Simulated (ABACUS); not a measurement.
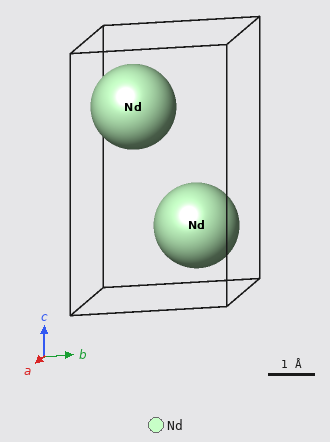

**Figure 1.** The structure as given in the input (spheres-only view of the cell of the calculation, seen slightly off an axis).

**Nd: band-structure run**

System: Nd (P6₃/mmc, 2 atoms in the cell).
Method: Kohn-Sham DFT of a periodic cell, PBE, PseudoDojo NC SR 0.4.1 PBE standard, lanthanides 3+ (f in core), no spin polarisation (ABACUS 3.10.1).

The structure derives from an entry of the Crystallography Open Database. It belongs to a series of runs on one base structure; here: bands on the converged density.

What the program printed:
```
ABACUS v3.10.1

               Atomic-orbital Based Ab-initio Computation at UStc

 ------------------------------------------------------------------------------------

 READING GENERAL INFORMATION
                           global_out_dir = OUT.Nd/
                           global_in_card = INPUT
                               pseudo_dir = ./
                              orbital_dir = ./
                                    DSIZE = 4
                                    GSIZE = 1

 READING UNITCELL INFORMATION
                                    ntype = 1
                  lattice constant (Bohr) = 1.88973
              lattice constant (Angstrom) = 1

 READING ATOM TYPE 1
                               atom label = Nd
                      L=0, number of zeta = 2
                      L=1, number of zeta = 1
                      L=2, number of zeta = 1
             number of atom for this type = 2

                        TOTAL ATOM NUMBER = 2
DIRECT COORDINATES
    atom                   x                   y                   z     mag                  vx                  vy                  vz
taud_Nd1            0.6666666667        0.3333333333        0.7500000000  0.0000        0.0000000000        0.0000000000        0.0000000000
taud_Nd2            0.3333333333        0.6666666667        0.2500000000  0.0000        0.0000000000        0.0000000000        0.0000000000

                          Volume (Bohr^3) = 461.292
                             Volume (A^3) = 68.3564

 Lattice vectors: (Cartesian coordinate: in unit of a_0)
               +3.657                  +0                  +0
              -1.8285            +3.16705                  +0
                   +0                  +0              +5.902
 Reciprocal vectors: (Cartesian coordinate: in unit of 2 pi/a_0)
            +0.273448           +0.157875                  -0
                   -0           +0.315751                  -0
                   +0                  -0           +0.169434
 The esolver type has been set to : ksdft_lcao

                PAO radial cut off (Bohr) = 10

 Read in pseudopotential file is Nd.upf
                     pseudopotential type = NC
          exchange-correlation functional = PBE
                 nonlocal core correction = 1
                        valence electrons = 11
                                     lmax = 3
                           number of zeta = 4
                     number of projectors = 7
                           L of projector = 0
                           L of projector = 0
                           L of projector = 1
                           L of projector = 1
                           L of projector = 2
                           L of projector = 2
                           L of projector = 3
     initial pseudo atomic orbital number = 20

 SETUP THE ELECTRONS NUMBER
            electron number of element Nd = 11
      total electron number of element Nd = 22
            AUTOSET number of electrons:  = 22
                           occupied bands = 11
                                   NLOCAL = 20
                                   NBANDS = 20
                                   NBANDS = 20
                                   NLOCAL = 20

%%%%%%%%%%%%%%%%%%%%%%%%%%%%%%%%%%%%%%%%%%%%%%%%%%%%%%%%%%%%%%%%%%%%%%%%%%%%%%%%%%%%%%%%%%%%%%%%%%%%%%%%%%
 Warning: the number of valence electrons in pseudopotential > 6 for Nd: [Xe] 4f4 6s2
 Pseudopotentials with additional electrons can yield (more) accurate outcomes, but may be less efficient.
 If you're confident that your chosen pseudopotential is appropriate, you can safely ignore this warning.
%%%%%%%%%%%%%%%%%%%%%%%%%%%%%%%%%%%%%%%%%%%%%%%%%%%%%%%%%%%%%%%%%%%%%%%%%%%%%%%%%%%%%%%%%%%%%%%%%%%%%%%%%%

 SETUP THE PLANE WAVE BASIS
 energy cutoff for charge/potential (unit:Ry) = 400
            fft grid for charge/potential = [ 45, 45, 72 ]
                        fft grid division = [ 5, 5, 3 ]
        big fft grid for charge/potential = [ 9, 9, 24 ]
                                     nbxx = 486
                                     nrxx = 36450

 SETUP PLANE WAVES FOR CHARGE/POTENTIAL
                    number of plane waves = 62189
                         number of sticks = 1303

 PARALLEL PW FOR CHARGE/POTENTIAL
     PROC   COLUMNS(POT)             PW
        1            325          15549
        2            326          15546
        3            326          15548
        4            326          15546
 --------------- sum -------------------
        4           1303          62189
                            number of |g| = 2713
                                  max |g| = 36.1621
                                  min |g| = 0.0996985

----------- Double Check Mixing Parameters Begin ------------
mixing_type: broyden
mixing_beta: 0.7
mixing_gg0: 1
mixing_gg0_min: 0.1
mixing_ndim: 8
----------- Double Check Mixing Parameters End ------------

 SETUP K-POINTS
                                    nspin = 1
                                   nkstot = 93
K-POINTS DIRECT COORDINATES
 KPOINTS    DIRECT_X    DIRECT_Y    DIRECT_Z  WEIGHT
       1  0.00000000  0.00000000  0.00000000  1.0000
       2  0.05000000  0.00000000  0.00000000  1.0000
       3  0.10000000  0.00000000  0.00000000  1.0000
       4  0.15000000  0.00000000  0.00000000  1.0000
       5  0.20000000  0.00000000  0.00000000  1.0000
       6  0.25000000  0.00000000  0.00000000  1.0000
       7  0.30000000  0.00000000  0.00000000  1.0000
       8  0.35000000  0.00000000  0.00000000  1.0000
       9  0.40000000  0.00000000  0.00000000  1.0000
      10  0.45000000  0.00000000  0.00000000  1.0000
      11  0.50000000  0.00000000  0.00000000  1.0000
      12  0.48333333  0.03333333  0.00000000  1.0000
      13  0.46666667  0.06666667  0.00000000  1.0000
      14  0.45000000  0.10000000  0.00000000  1.0000
      15  0.43333333  0.13333333  0.00000000  1.0000
      16  0.41666666  0.16666666  0.00000000  1.0000
      17  0.40000000  0.20000000  0.00000000  1.0000
      18  0.38333333  0.23333333  0.00000000  1.0000
      19  0.36666666  0.26666666  0.00000000  1.0000
      20  0.35000000  0.30000000  0.00000000  1.0000
      21  0.33333333  0.33333333  0.00000000  1.0000
      22  0.30000000  0.30000000  0.00000000  1.0000
      23  0.26666666  0.26666666  0.00000000  1.0000
      24  0.23333333  0.23333333  0.00000000  1.0000
      25  0.20000000  0.20000000  0.00000000  1.0000
      26  0.16666666  0.16666666  0.00000000  1.0000
      27  0.13333333  0.13333333  0.00000000  1.0000
      28  0.10000000  0.10000000  0.00000000  1.0000
      29  0.06666667  0.06666667  0.00000000  1.0000
      30  0.03333333  0.03333333  0.00000000  1.0000
[... 63 further k points ...]

           k-point number in this process = 93
       minimum distributed K point number = 93

[... K-POINTS CARTESIAN COORDINATES: 93 rows ...]

[... K-POINTS DIRECT COORDINATES: 93 rows ...]

 SETUP PLANE WAVES FOR WAVE FUNCTIONS
     energy cutoff for wavefunc (unit:Ry) = 100
              fft grid for wave functions = [ 45, 45, 72 ]
                    number of plane waves = 9439
                         number of sticks = 379

 PARALLEL PW FOR WAVE FUNCTIONS
     PROC   COLUMNS(POT)             PW
        1             94           2360
        2             94           2360
        3             94           2360
        4             97           2359
 --------------- sum -------------------
        4            379           9439

 SET NONLOCAL PSEUDOPOTENTIAL PROJECTORS
 max number of nonlocal projetors among all species is 7

 -------------------------------------------
 NONSELF-CONSISTENT
 -------------------------------------------

 SETUP SEARCHING RADIUS FOR PROGRAM TO SEARCH ADJACENT ATOMS
                  longest orb rcut (Bohr) = 8
   longest nonlocal projector rcut (Bohr) = 2.54
                     search radius (Bohr) = 21.1
              searching radius is (Bohr)) = 21.1
         searching radius unit is (Bohr)) = 1.89
                         PeriodicBoundary = 1
                        Radius(unit:lat0) = 11.2
                                   glayer = [ 5, 5, 3 ]
                             glayer_minus = [ 4, 4, 2 ]

Find the coordinate range of the input atom(unit:lat0).
                                  min_tau = [ -21.9, -11.6, -10.3 ]
                                  max_tau = [ 23.8, 14.8, 16.2 ]
                                BoxNumber = [ 9, 9, 5 ]

 SETUP EXTENDED REAL SPACE GRID FOR GRID INTEGRATION
                          real space grid = [ 45, 45, 72 ]
                 big cell numbers in grid = [ 9, 9, 24 ]
             meshcell numbers in big cell = [ 5, 5, 3 ]
                        extended fft grid = [ 13, 13, 18 ]
                dimension of extened grid = [ 36, 36, 61 ]
                            UnitCellTotal = 75
              Atom number in sub-FFT-grid = 2
    Local orbitals number in sub-FFT-grid = 20
                                ParaV.nnr = 4650
                                 init_chg = file
 try to read charge from file
 Read in the charge density: OUT.Nd//Nd-CHARGE-DENSITY.restart

 LCAO ALGORITHM --------------- ION=   1  ELEC=   1--------------------------------
[... levels at 93 k points of this process ...]

 Density error is 0.00000000000
----------------------------------------------------------
     Energy           Rydberg                 eV
----------------------------------------------------------
 E_KohnSham     -152.8524104627      -2079.6637353275
 E_KS(sigma->0) -152.8517912323      -2079.6553102652
 E_Harris       -152.8524104627      -2079.6637353275
 E_band         -9.7884706190        -133.1789751243
 E_one_elec     -19.4717332235       -264.9265217752
 E_Hartree      18.1563185474        247.0293869473
 E_xc           -37.5689616748       -511.1519467204
 E_Ewald        -113.9667956509      -1550.5978036545
 E_entropy(-TS) -0.0012384609        -0.0168501246
 E_descf        0.0000000000         0.0000000000
 E_exx          0.0000000000         0.0000000000
 E_Fermi        0.8458761853         11.5087359221
----------------------------------------------------------

 charge density convergence is achieved
 final etot is -2079.6637353 eV
 EFERMI = 11.508735922 eV

 STATE ENERGY(eV) AND OCCUPATIONS    NSPIN == 1
 1/93 kpoint (Cartesian) = 0.0000 0.0000 0.0000 (1930 pws)
       1       -26.2843      0.0215054
       2       -26.1374      0.0215054
       3       -8.02705      0.0215054
       4       -7.10049      0.0215054
       5       -7.10049      0.0215054
       6       -6.94696      0.0215054
       7       -6.94696      0.0215054
       8       -6.89206      0.0215054
       9        7.13513      0.0215054
      10        9.14454      0.0215054
      11        12.7457    3.87979e-13
      12        12.7457    3.87979e-13
      13        12.8485    4.96398e-14
      14        13.4414    3.51546e-19
      15        13.4414    3.51546e-19
      16        14.1894    1.11756e-25
      17        14.1894    1.11756e-25
      18        16.5405    4.23799e-46
      19        16.5405    4.23799e-46
      20        20.6524    8.16136e-82

 2/93 kpoint (Cartesian) = 0.013672 0.0078938 0.0000 (1932 pws)
       1       -26.2813      0.0215054
       2       -26.1361      0.0215054
       3       -8.01997      0.0215054
       4       -7.12319      0.0215054
       5       -7.10761      0.0215054
       6       -6.97060      0.0215054
       7       -6.94979      0.0215054
       8       -6.89566      0.0215054
       9        7.20193      0.0215054
      10        9.21085      0.0215054
      11        12.5351    2.61491e-11
      12        12.8143    9.83716e-14
      13        13.0306    1.29857e-15
      14        13.3768    1.27831e-18
      15        13.5076    9.34689e-20
      16        14.0800    9.97003e-25
      17        14.1201    4.47025e-25
      18        16.2898    6.37899e-44
      19        16.5921    1.51033e-46
      20        20.6392    1.06150e-81

 3/93 kpoint (Cartesian) = 0.027345 0.015788 0.0000 (1936 pws)
       1       -26.2727      0.0215054
       2       -26.1321      0.0215054
       3       -7.99849      0.0215054
       4       -7.18875      0.0215054
       5       -7.12783      0.0215054
       6       -7.03809      0.0215054
       7       -6.95829      0.0215054
       8       -6.90652      0.0215054
       9        7.39665      0.0215054
      10        9.40051      0.0215054
      11        12.2418    9.22505e-09
      12        13.0195    1.62190e-15
      13        13.1628    9.24562e-17
      14        13.3041    5.46871e-18
      15        13.7052    1.79587e-21
      16        13.7403    8.89264e-22
      17        13.9371    1.73750e-23
      18        15.6861    1.11904e-38
      19        16.7231    1.09972e-47
      20        20.5904    2.82035e-81

 4/93 kpoint (Cartesian) = 0.041017 0.023681 0.0000 (1939 pws)
       1       -26.2591      0.0215054
       2       -26.1262      0.0215054
       3       -7.96227      0.0215054
       4       -7.28986      0.0215054
       5       -7.15820      0.0215054
       6       -7.14000      0.0215054
       7       -6.97222      0.0215054
       8       -6.92490      0.0215054
       9        7.70267      0.0215054
      10        9.68006      0.0215054
      11        11.9431    3.62975e-06
      12        12.9345    8.88823e-15
      13        13.1640    9.01462e-17
      14        13.3593    1.81377e-18
      15        13.5811    2.15083e-20
      16        13.6908    2.39666e-21
      17        14.0305    2.68529e-24
      18        15.0308    5.49866e-33
      19        16.8868    4.15989e-49
      20        20.4865    2.25220e-80

 5/93 kpoint (Cartesian) = 0.054690 0.031575 0.0000 (1949 pws)
       1       -26.2415      0.0215054
       2       -26.1190      0.0215054
       3       -7.91183      0.0215054
       4       -7.41538      0.0215054
       5       -7.26324      0.0215054
       6       -7.19486      0.0215054
       7       -6.99062      0.0215054
       8       -6.95108      0.0215054
       9        8.09250      0.0215054
      10        9.96700      0.0215054
      11        11.7411    0.000204376
      12        12.4394    1.77318e-10
      13        12.6944    1.08179e-12
      14        13.4251    4.86751e-19
      15        13.8284    1.52708e-22
      16        13.9561    1.18771e-23
      17        14.4756    3.65246e-28
      18        14.4985    2.30948e-28
      19        17.0459    1.72563e-50
      20        20.3175    6.61335e-79

 6/93 kpoint (Cartesian) = 0.068362 0.039469 0.0000 (1955 pws)
       1       -26.2213      0.0215054
       2       -26.1116      0.0215054
       3       -7.84904      0.0215054
       4       -7.55167      0.0215054
       5       -7.39359      0.0215054
       6       -7.23375      0.0215054
       7       -7.01172      0.0215054
       8       -6.98514      0.0215054
       9        8.52593      0.0215054
      10        10.1054      0.0215054
      11        11.7223    0.000296438
      12        11.7983    6.55286e-05
      13        12.5494    1.96672e-11
      14        13.1699    8.01153e-17
      15        14.0870    8.67057e-25
      16        14.4146    1.23827e-27
      17        14.4403    7.40607e-28
      18        15.0254    6.12674e-33
      19        17.1802    1.17715e-51
      20        20.1009    5.03617e-77

[... levels at 87 further k points ...]

 --------------------------------------------
 !FINAL_ETOT_IS -2079.663735327480 eV
 --------------------------------------------

 Output bands in file: OUT.Nd/BANDS_1.dat
```

Standard output:
```
ABACUS v3.10.1

               Atomic-orbital Based Ab-initio Computation at UStc

%%%%%%%%%%%%%%%%%%%%%%%%%%%%%%%%%%%%%%%%%%%%%%%%%%%%%%%%%%%%%%%%%%%%%%%%%%%%%%%%%%%%%%%%%%%%%%%%%%%%%%%%%
 Warning: the number of valence electrons in pseudopotential > 6 for Nd: [Xe] 4f4 6s2
 Pseudopotentials with additional electrons can yield (more) accurate outcomes, but may be less efficient.
 If you're confident that your chosen pseudopotential is appropriate, you can safely ignore this warning.
%%%%%%%%%%%%%%%%%%%%%%%%%%%%%%%%%%%%%%%%%%%%%%%%%%%%%%%%%%%%%%%%%%%%%%%%%%%%%%%%%%%%%%%%%%%%%%%%%%%%%%%%%

 UNIFORM GRID DIM        : 45 * 45 * 72
 UNIFORM GRID DIM(BIG)   : 9 * 9 * 24
 ---------------------------------------------------------
 ---------------------------------------------------------
 SPIN    KPOINTS         PROCESSORS  THREADS     NBASE
 1       93              4           4           20
 ---------------------------------------------------------
 Use Systematically Improvable Atomic bases
 ---------------------------------------------------------
 ELEMENT ORBITALS        NBASE       NATOM       XC
 Nd      2s1p1d-8au      10          2
 ---------------------------------------------------------
 Initial plane wave basis and FFT box
 ---------------------------------------------------------
 -------------------------------------------
 NONSELF-CONSISTENT :
 -------------------------------------------
 START CHARGE      : file
 ITER       ETOT/eV          EDIFF/eV         DRHO     TIME/s
 GE1     -2.07966374e+03   0.00000000e+00   0.0000e+00   0.14
```

The run was set up as follows.

The input:
```
INPUT_PARAMETERS
suffix              Nd
calculation         nscf
basis_type          lcao
pseudo_dir          ./
orbital_dir         ./
symmetry            -1
dft_functional      pbe
ecutwfc             100.0
pseudo_rcut         10
nspin               1
nbands              20
ks_solver           genelpa
smearing_method     fd
smearing_sigma      0.00367493
scf_thr             1e-07
scf_nmax            100
mixing_type         broyden
mixing_beta         0.7
init_chg            file
out_band            1
```

File STRU:
```
ATOMIC_SPECIES
Nd 144.2420 Nd.upf

NUMERICAL_ORBITAL
Nd_confined-atom_8au_2s1p1d.orb

LATTICE_CONSTANT
1.8897261246

LATTICE_VECTORS
3.6570000000 0.0000000000 0.0000000000
-1.8285000000 3.1670549016 0.0000000000
0.0000000000 0.0000000000 5.9020000000

ATOMIC_POSITIONS
Direct

Nd
0.0
2
0.6666666667 0.3333333333 0.7500000000 1 1 1
0.3333333333 0.6666666667 0.2500000000 1 1 1
```

File KPT:
```
K_POINTS
12
Line
0.00000000 0.00000000 0.00000000 10 // G
0.50000000 0.00000000 0.00000000 10 // M
0.33333333 0.33333333 0.00000000 10 // K
0.00000000 0.00000000 0.00000000 10 // G
0.00000000 0.00000000 0.50000000 10 // A
0.50000000 0.00000000 0.50000000 10 // L
0.33333333 0.33333333 0.50000000 10 // H
0.00000000 0.00000000 0.50000000 1 // A
0.50000000 0.00000000 0.50000000 10 // L
0.50000000 0.00000000 0.00000000 1 // M
0.33333333 0.33333333 0.00000000 10 // K
0.33333333 0.33333333 0.50000000 1 // H
```

Launch command:
```bash
OMP_NUM_THREADS=1 mpirun -np 4 abacus > log
```

Key numbers:

- outcome: converged
- space group (tolerance 0.01 Å): P6₃/mmc (194)
- electrons treated: 22
- Fermi energy of the self-consistent step: 11.448 eV
- hardware: 4 threads of Intel Xeon (Sapphire Rapids), 16 GiB of memory available, shared host
- wall time: 0.56 s (CPU time 1.9 s)
- peak memory: 0.36 GiB

Settings noted for this run: bands on the converged density. The settings depart from the standard set-up of this series, which can bear on the numbers. Points of doubt noted for this run: f electrons in core; home made orbitals.
